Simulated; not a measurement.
## Band-structure calculation of VH$_{2}$

VH$_{2}$ (Fm-3m, 3 atoms in the cell), computed with DFT PBEsol, scalar-relativistic, plane waves, PAW, no spin polarisation.

The structure derives from an entry of the Crystallography Open Database. Figures and captions count atoms from 1; the log counts them from 0 in places.

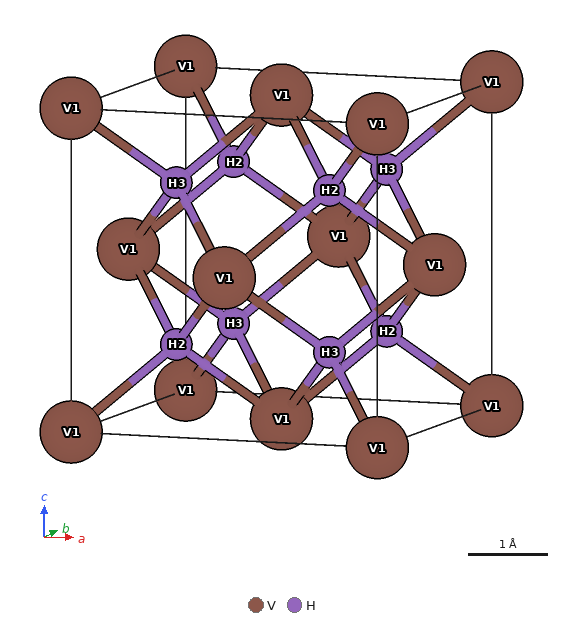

Fig. 1: The input geometry (ball-and-stick view of the cell 4 times as large as that of the calculation, set on its symmetry axes, seen slightly off an axis; atoms are numbered from 1 in the order of the input). An atom can appear more than once, as a periodic image. Near neighbours in the periodic cell (some may lie outside the picture): V has 8 H at 1.80 Å; H has 4 V at 1.80 Å.

## Results in brief

- outcome: converged
- space group (tolerance 0.01 Å): Fm-3m (225)
- electrons treated: 15
- free energy: −2917.4467 eV
- Fermi energy: 14.157 eV
- gap on the k-point mesh: none (metallic)
- pressure: 0.00 GPa
- largest force (length of the vector): under 0.001 eV/Å
- hardware: 1 thread of Arm Neoverse V1, 24 GiB of memory available, shared host
- wall time: 24 s
- peak memory: 0.34 GiB

## Remarks

The run has no spin polarisation, so a magnetic state may lie lower.

## Input file
```yaml
crystal:
  lattice:
    - [0.0, 2.0820882353, 2.0820882353]
    - [2.0820882353, 0.0, 2.0820882353]
    - [2.0820882353, 2.0820882353, 0.0]
  atoms:
    - { symbol: V, position: [0.0, 0.0, 0.0] }
    - { symbol: H, position: [0.25, 0.25, 0.25] }
    - { symbol: H, position: [0.75, 0.75, 0.75] }
basis:
  ecutwfc: 420
kpoints:
  mp_grid: { grid: [18, 18, 18] }
  band_path:
    path:
      - [[0.0, 0.0, 0.0], [0.5, 0.0, 0.5], [0.625, 0.25, 0.625]]
      - [[0.375, 0.375, 0.75], [0.0, 0.0, 0.0], [0.5, 0.5, 0.5], [0.5, 0.25, 0.75], [0.5, 0.0, 0.5]]
    npoints: 14
hamiltonian:
  xc: pbesol
scf:
  occupations: { method: gaussian, width: 0.1 }
  n_extra_bands: 7
output:
  forces: true
  stress: true
  eigenvalues: true
  populations: true
  dos: { projected: true, de: 0.02, nscf_kmesh: { grid: [27, 27, 27] } }
  bader: true
  write_density: true
  write_potential: true
  elf: true
  volumetric_format: npy
```

Launch command:
```bash
dft run input.yaml --threads 1 --pin off --max-ram 2560MiB --backend cpu --events-out ev --progress --plain --runs-dir out
```

## Log
```
scf.n_extra_bands = 7 over 8 filled bands (N_el = 15.0): the run solves 15 bands
Engine: dft, aarch64-unknown-linux-gnu
Pseudopotentials: kind: paw
Pseudopotential: V, paw, valence charge 13, recommended cutoff 420 eV (normal), V.paw
Pseudopotential: H, paw, valence charge 1, recommended cutoff 420 eV (normal), H.paw
Functional definition: PBEsol
  exchange = pbesol_x
  correlation = pbesol_c
Crystal: 3 atoms, lattice volume = 18.052 Å³
Basis set: ecut = 420 eV, 339 PW (Γ), exchange–correlation on 40×40×40 points (8 copies of the dense FFT grid, shifted against one another)
Bands: 15, of which v1, the nominal top of the filled ones, is band 8 counted from 1 (7 counted from 0)
Symmetry: 48 space group operations
Space group: Fm-3m (ITA 225), of the structure as read, at distance tolerance 2.6e-5 Å
k-points: 195 of 5832
Non-local potential: V, projectors of the file, l = 0: 3, l = 1: 2, l = 2: 3, l = 3: 1
Non-local potential: H, projectors of the file, l = 0: 2, l = 1: 1
PAW form: soft (Blöchl's): semilocal exchange-correlation on the pseudo side does not see the compensation charge
PAW frozen core: V, regenerated for the run's functional, and the local potential with it (the file was generated under x = pbe(κ = 0.804, μ = 0.2195149727645171), c = pbe(β = 0.06672455060314922))
PAW one-centre angular grid: V, 590 points (default); XC on 64 Gauss nodes
PAW one-centre angular grid: H, 110 points (default); XC on 64 Gauss nodes
Initial density: superposition of atomic densities (neutral atoms: chi_scale 0, normalization atom), corrected by the library's trained network
Initial wavefunctions: pseudopotential atomic-orbital guess
Functional: x = pbesol(κ = 0.804, μ = 0.12345679012345678), c = pbesol(β = 0.046)
SCF iter   1: F=—  HF=-2917.448940 eV  |F-HF|=—  |Δ(HF+E_count)|=         —  Δρ=1.04e-2  dr2=7.95e-3  ethr=1.77e-3  ⟨swp⟩=4.3  Hψ=13442  notcnv=0
preconditioner: auto → none  [metal: Δε(μ)=0.028 eV  Ē_g=12.364 eV  σ=0.100 eV  W_gap=0.15  n_scr=8 (ndim 8)  ℏωp=23.1 eV  f_vac=0.000  D(μ)=1.30/eV (n_scr^D=14)  sad-step TF]
SCF iter   2: F=—  HF=-2917.447626 eV  |F-HF|=—  |Δ(HF+E_count)|=   1.31e-3  Δρ=6.32e-3  dr2=3.57e-3  ethr=5.30e-5  ⟨swp⟩=1.0  Hψ=4485  notcnv=0
SCF iter   3: F=—  HF=-2917.446715 eV  |F-HF|=—  |Δ(HF+E_count)|=   9.11e-4  Δρ=7.85e-4  dr2=5.61e-5  ethr=2.38e-5  ⟨swp⟩=1.3  Hψ=2690  notcnv=0
SCF iter   4: F=—  HF=-2917.446702 eV  |F-HF|=—  |Δ(HF+E_count)|=   1.28e-5  Δρ=1.29e-4  dr2=1.37e-6  ethr=3.74e-7  ⟨swp⟩=2.7  Hψ=4235  notcnv=0
iter 5 did not close the SCF: its close was put off for the readings that it lacked (scf_convergence_deferred on its scf_iter line)
SCF iter   5: F=-2917.446702 eV  HF=-2917.446702 eV  |F-HF|=1.76e-9  |Δ(HF+E_count)|=   3.33e-7  Δρ=9.13e-6  dr2=6.88e-9  ethr=9.12e-9  ⟨swp⟩=2.1  Hψ=3263  notcnv=0
SCF iter   6: F=-2917.446702 eV  HF=-2917.446702 eV  |F-HF|=2.05e-11  |Δ(HF+E_count)|=  4.36e-10  Δρ=3.84e-7  dr2=1.92e-11  ethr=4.59e-11  ⟨swp⟩=7.0  Hψ=14430  notcnv=0
SCF 1 converged in 6 iterations: F = -2917.446702 eV  dr2 = 1.92e-11
  greatest PAW one-centre occupation: 1.000 electrons in one spin orbital (limit 2), on the V atom at site 0 (counted from 0), in its partial waves of l = 0
```

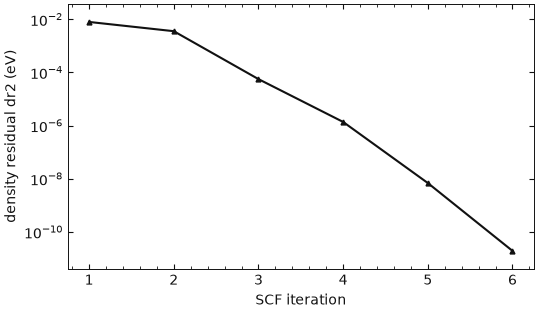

Fig. 2: Convergence of the self-consistent field: density residual dr2 against the SCF iteration. The residual falls at every step.

```
NSCF: frozen V_eff on 86 k-points
NSCF: frozen V_eff on 560 k-points
SCF converged after 6 iterations
Free energy (F): -2917.446702 eV
Harris-Foulkes:  -2917.446702 eV  (|F-HF|=2.05e-11)
Internal energy: -2917.440227 eV  (E = F + TS)
E sigma→0 (E₀):  -2917.443465 eV
Entropy (-TS):   -0.006476 eV (-2.159 meV/atom)
Fermi energy:    14.157301 eV
--- Per-component energies (eV) ---
  E_band       = -176.428358
  E_kinetic    = 367.611144
  E_local      = -1038.340291  (includes V_loc(G=0)·N_el)
  E_nonlocal   = -41.144377
  E_hartree    = 462.793048
  E_xc         = -149.035191
  E_vxc        = -190.433356  (∫ρ·V_xc dr)
  E_paw        = -1088.054910  (= ΣΔE_a)
  E_vpaw       = -199.705292  (= ΣTr[D̂ρ^β])
  E_aug_tail   = -0.002467  (compensation charges beyond the density's cutoff)
  E_ewald      = -1431.416861
  E_core_change = 0.149679  (= ΣΔE_core)
  E_smearing   = -0.006476  (= −TS)
  E_closure    = 0.000000  (closes the sum)
  Σ components = -2917.446702   (vs F -2917.446702, Δ=0.00e0)
--- Forces (eV/Å), atoms counted from 1 ---
  atom   1  V     -0.00000000     0.00000000     0.00000000
  atom   2  H      0.00000000     0.00000000    -0.00000000
  atom   3  H      0.00000000     0.00000000     0.00000000
  max |Σ_I F_I| component: 4.63e-18 eV/Å
--- Stress (GPa, compression-positive) ---
       -0.001395       0.000000      -0.000000
        0.000000      -0.001395       0.000000
        0.000000       0.000000      -0.001395
  P = ⅓ Tr σ = -0.0014 GPa (-0.014 kbar)
--- Band table (eV; the first three rows and the last of 195) ---
  k-point 0: bands = ["-50.0917", "-23.8599", "-23.8599", "-23.8599", "2.3880", "13.1173", "13.1173", "13.1173", "14.9850", "14.9850", "15.5129", "30.5659", "31.8804", "31.8804", "31.8804"]
  k-point 1: bands = ["-50.0897", "-23.8735", "-23.8616", "-23.8616", "2.4748", "12.6808", "13.1517", "13.1517", "14.9646", "14.9646", "16.0016", "29.5093", "31.8438", "31.8438", "32.1909"]
  k-point 2: bands = ["-50.0839", "-23.9126", "-23.8664", "-23.8664", "2.7299", "11.8555", "13.2441", "13.2441", "14.9167", "14.9167", "16.9672", "27.9770", "31.5611", "31.7386", "31.7386"]
  k-point 194: bands = ["-50.0021", "-24.1717", "-24.1232", "-24.0107", "7.8312", "8.0114", "11.2459", "14.5761", "15.9317", "17.5174", "18.2991", "20.9194", "21.9590", "29.0452", "31.1606"]
--- Löwdin populations: 3 sites ---
  site symbol       q [e]
     0      V     12.5233
     1      H      1.1861
     2      H      1.1861
  spilling = 0.006974 (of n_electrons = 15.000000)
--- Bader charges: 3 sites ---
  site symbol  charge [e]  shift [e]
     0      V      1.1383     0.0021
     1      H     -0.5692     0.0011
     2      H     -0.5692     0.0011
  estimated error of the sums over rays = 3.2e-4 e
```

## File bader_charges.tsv
```
# site	symbol	x_ang	y_ang	z_ang	partial_charge_e	electrons	volume_ang3	relative_density_drop	shared_charge_e	partial_wave_shift_e
# quadrature_error_electrons = 3.2e-4
0	V	0.0000	0.0000	0.0000	1.13834	21.86166	9.39	-	1.13834	0.00212
1	H	1.0410	1.0410	1.0410	-0.56917	1.56917	4.33	-	-0.56917	0.00106
2	H	3.1231	3.1231	3.1231	-0.56917	1.56917	4.33	-	-0.56917	0.00106
```

## File populations.tsv
```
# site	symbol	l	j	q
# orbitals = lowdin
# n_electrons = 15.000000
# spilling = 0.006974
0	V	0_3S	-	1.983635
0	V	0_4S	-	0.387906
0	V	1_3P	-	5.992489
0	V	2_3D	-	4.159252
1	H	0_1S	-	1.186054
2	H	0_1S	-	1.186054
```

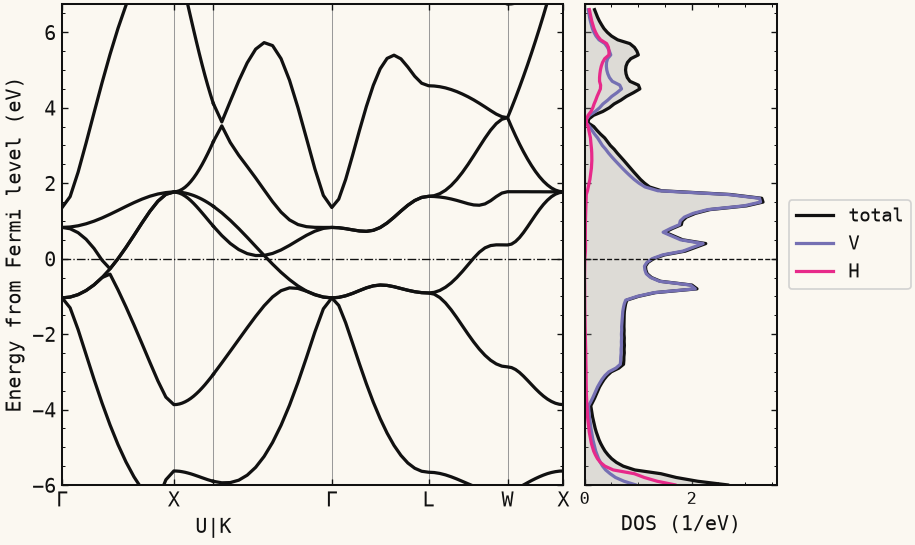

Fig. 3: Band structure along Γ–X–U|K–Γ–L–W–X and density of states (projected on Löwdin-orthogonalised atomic shells), with energies from the Fermi level. Bands cross the Fermi level: a metal at this level of theory.

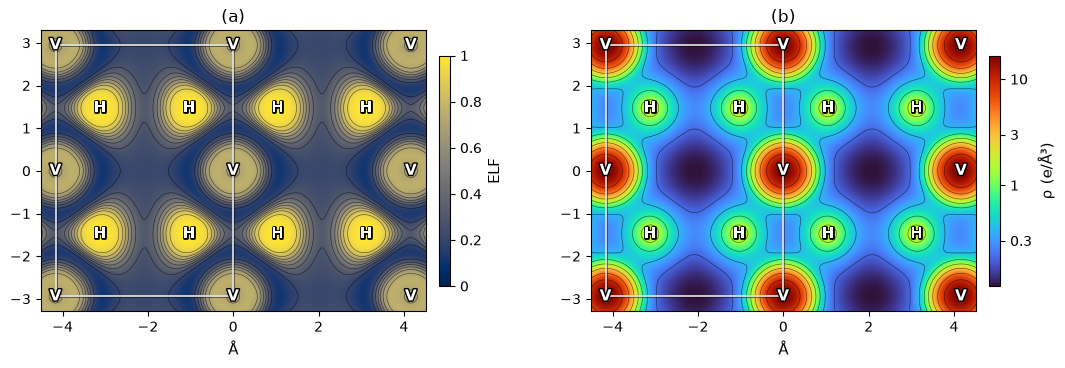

Fig. 4: (a) ELF; (b) valence charge density (pseudo) on the (011) plane of the conventional cell. V–H (1.80 Å): ρ is about 0.65 e/Å³ halfway, with its minimum of 0.45 e/Å³ about 1.1 Å from V; the ELF climbs to about 1 towards the hydrogen, as it does in any bond to H. Away from the nuclei the density in this plane falls to 0.11 e/Å³ at its lowest. The strong features right at V lie inside the PAW spheres (semicore, d or f shells) and say nothing about bonding. The plotted fields are those of the smooth pseudo-waves, so they aren't physical inside the PAW spheres.

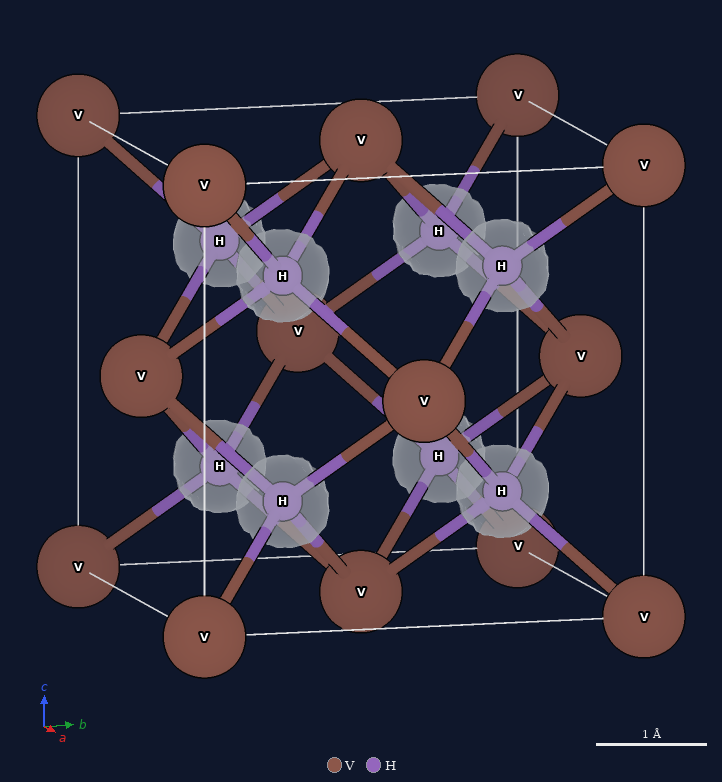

Fig. 5: Isosurface of the electron localisation function at 0.9 (grey), seen slightly off an axis. Only the valence region is drawn (cores and ρ < 0.01 e/Å³ removed). Sticks mark near contacts. The outline is the cell set on symmetry axes. Values along some short contacts: V–H (1.80 Å): the ELF climbs to about 1 towards the hydrogen.
